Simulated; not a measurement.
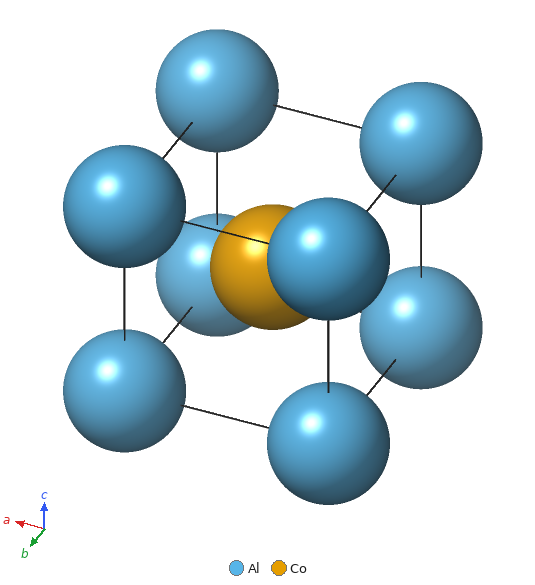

Drawn in the spheres-only manner and seen from a general direction. One conventional unit cell is framed, with atoms on its boundary repeated.

Question: What is the chemical formula?

Answer: AlCo. The cell holds 1 Al, 1 Co, counting shared atoms by their share.

Question: Determine the space group.

Answer: Pm-3m (No. 221), with Al on 1a and Co on 1b.

Question: What structure family is shown?

Answer: Caesium chloride (CsCl, B2) type.

Origin of the cell: a structure listed in the Materials Project. The cell was then strained or its atoms displaced on purpose. A calculation with the program used it as input.

At this level of theory the run's own cell isn't at rest (compressed, at 93 GPa), so its distances can differ from those at equilibrium, the more so the softer the solid.

A run of the PBE single point behind this (2 atoms in its input) took 9.8 s (wall time) on one thread of Arm Neoverse V2, with a peak memory of 0.36 GiB. The host was shared with other jobs. The program was a development build.
